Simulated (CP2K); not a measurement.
**A series of single points on PtSeS**

System: PtSeS (P3m1, 3 atoms in the cell).
Method: Kohn-Sham DFT of a periodic cell, PBE, GTH-PBE with UZH-TZVP basis, no spin polarisation (CP2K 2026.2).

The 6 runs differ only in the geometry, by an even scaling of the cell at fixed fractional positions. The structure derives from a Materials Project entry.

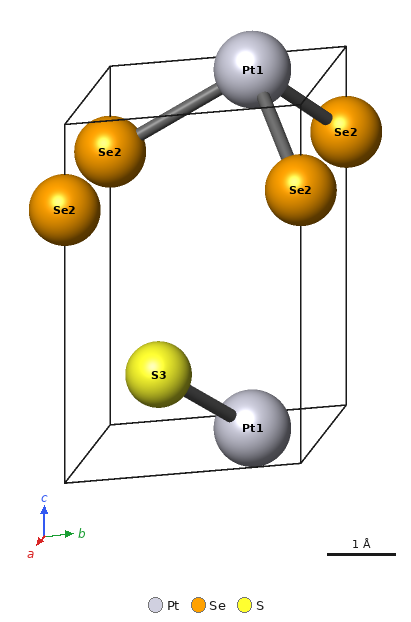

Figure 1. The structure of run 4 (ball-and-stick view of the cell of the calculation, seen slightly off an axis; atoms are numbered from 1 in the order of the input).

### Input of run 4
```
&GLOBAL
  PROJECT ptses_eos
  RUN_TYPE ENERGY_FORCE
  PRINT_LEVEL LOW
&END GLOBAL
&FORCE_EVAL
  METHOD QS
  STRESS_TENSOR ANALYTICAL
  &DFT
    BASIS_SET_FILE_NAME BASIS_MOLOPT_UZH
    POTENTIAL_FILE_NAME POTENTIAL_UZH
    WFN_RESTART_FILE_NAME previous-RESTART.kp
    &MGRID
      CUTOFF 450
      REL_CUTOFF 60
      NGRIDS 5
    &END MGRID
    &QS
      METHOD GPW
      EPS_DEFAULT 1.0E-10
    &END QS
    &KPOINTS
      SCHEME MONKHORST-PACK 8 8 5
      GAMMA_CENTERED T
      SYMMETRY T
      SYMMETRY_BACKEND SPGLIB
    &END KPOINTS
    &SCF
      SCF_GUESS RESTART
      EPS_SCF 1.0E-6
      MAX_SCF 100
      ADDED_MOS 15
      CHOLESKY OFF
      EPS_EIGVAL 1.0E-7
      &DIAGONALIZATION ON
        ALGORITHM STANDARD
      &END DIAGONALIZATION
      &MIXING ON
        METHOD BROYDEN_MIXING
        ALPHA 0.4
        BETA 1.5
        NBUFFER 8
      &END MIXING
      &SMEAR ON
        METHOD FERMI_DIRAC
        ELECTRONIC_TEMPERATURE 580.23
      &END SMEAR
    &END SCF
    &XC
      &XC_FUNCTIONAL
        &GGA_X_PBE
        &END GGA_X_PBE
        &GGA_C_PBE
        &END GGA_C_PBE
      &END XC_FUNCTIONAL
    &END XC
    &PRINT
      &KPOINTS ON
      &END KPOINTS
      &MULLIKEN ON
      &END MULLIKEN
      &MO ON
        ENERGIES T
        OCCUPATION_NUMBERS T
        &EACH
          QS_SCF 0
        &END EACH
        ADD_LAST NUMERIC
      &END MO
    &END PRINT
  &END DFT
  &SUBSYS
    &CELL
      A 3.7068714178 0.0000000000 0.0000000000
      B -1.8534357089 3.2102448165 0.0000000000
      C 0.0000000000 0.0000000000 5.4623173387
      PERIODIC XYZ
    &END CELL
    &COORD
      SCALED
      Pt  0.3333333333 0.6666666667 0.0080690000
      Se  0.0000000000 0.0000000000 0.7616700000
      S   0.6666666667 0.3333333333 0.2302610000
    &END COORD
    &KIND Pt
      BASIS_SET TZVP-MOLOPT-PBE-GTH-q18
      POTENTIAL GTH-PBE-q18
    &END KIND
    &KIND Se
      BASIS_SET TZVP-MOLOPT-PBE-GTH-q6
      POTENTIAL GTH-PBE-q6
    &END KIND
    &KIND S
      BASIS_SET TZVP-MOLOPT-PBE-GTH-q6
      POTENTIAL GTH-PBE-q6
    &END KIND
    &PRINT
      &ATOMIC_COORDINATES ON
      &END ATOMIC_COORDINATES
      &CELL ON
      &END CELL
    &END PRINT
  &END SUBSYS
  &PRINT
    &FORCES ON
    &END FORCES
    &STRESS_TENSOR ON
    &END STRESS_TENSOR
  &END PRINT
&END FORCE_EVAL
```

Command:
```bash
OMP_NUM_THREADS=1 cp2k.psmp -i ptses_eos.inp -o ptses_eos.out
```

Run 3 differs from it as follows:
```diff
-      A 3.7068714178 0.0000000000 0.0000000000
-      B -1.8534357089 3.2102448165 0.0000000000
-      C 0.0000000000 0.0000000000 5.4623173387
+      A 3.6577680014 0.0000000000 0.0000000000
+      B -1.8288840007 3.1677200104 0.0000000000
+      C 0.0000000000 0.0000000000 5.3899602449
```

### Results, with one run withheld

```tsv
run	volume per atom (Å³)	free energy per atom, from the lowest run given (meV)	pressure (GPa)	gap on the mesh (eV)
1	19.968	29.53	8.40	0.64
2	20.393	11.42	5.32	0.61
3	20.817	?	?	?
4	21.667	0.00	−2.02	0.53
5	22.092	7.95	−3.94	0.51
6	22.517	20.71	−5.65	0.49
```

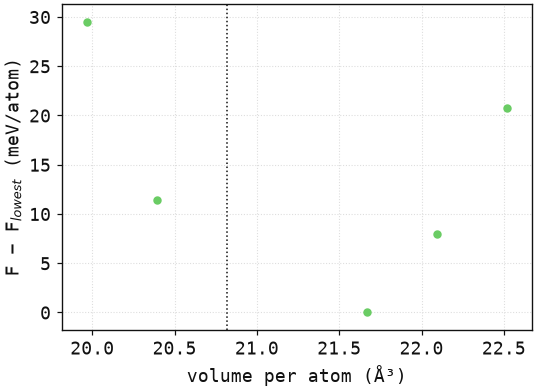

Figure 2. Free energy per atom of the runs given; the dotted line marks run 3.

What should run 3 give?

A cubic polynomial in V^(−2/3) (the Birch–Murnaghan form), fitted to the 5 runs given, misses them by under 0.01 meV per atom. With x = V^(−2/3) − 0.13018 Å⁻², it reads F = −2.534 − 167.83 x + 1.002e+06 x² + 3.4056e+06 x³ (meV per atom). At run 3 it gives 1.04 meV per atom, and the run itself gives 1.01. The slope of the fit gives a pressure −dF/dV of 2.58 GPa there, and the run prints 2.58 GPa. The fit has its minimum at 21.270 Å³ per atom, where V d²F/dV² gives 114 GPa. Cell shape and fractional positions are held, so this is the stiffness under even scaling; the relaxed bulk modulus wasn't computed and can be far lower in a crystal of layers, chains or molecules like this one. The gap on the mesh goes, without turning, from 0.64 eV in run 1 to 0.49 eV in run 6; run 3 has 0.58 eV. These are gaps of this functional on this mesh, which can miss the band edges; they aren't the measured gap.

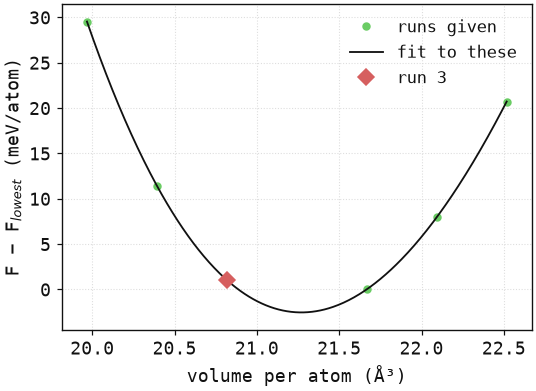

Figure 3. The fit and the withheld run.

### Some lines of the output (run 3)
```
[...]
 CELL| Volume [angstrom^3]:                                            62.452310
 CELL_REF| Volume [angstrom^3]:                                        62.452310
                        Smear method:                                FERMI_DIRAC
  Step     Update method      Time    Convergence         Total energy    Change
  Fermi energy:                                                 0.26609205173847
  Total energy:                                              -139.88841512013519
  Total energy (extrapolated to T->0):                       -139.88841314399451
 MO| E(Fermi):            0.266092 a.u.          7.240733 eV
 MO| Band gap:            0.115656 a.u.          3.147156 eV
 MO| Band gap:            0.114054 a.u.          3.103559 eV
 MO| Band gap:            0.115893 a.u.          3.153599 eV
 MO| Band gap:            0.146054 a.u.          3.974337 eV
 MO| Band gap:            0.116301 a.u.          3.164720 eV
```

Notes: Spin–orbit coupling is left out, which matters for Pt.

Timing: 6 timed runs behind this (PBE single point; inputs of 3 atoms) took 41 to 44 s of wall time each (median 42 s), on one thread of Arm Neoverse N1. The hosts were shared, so the times are rough.
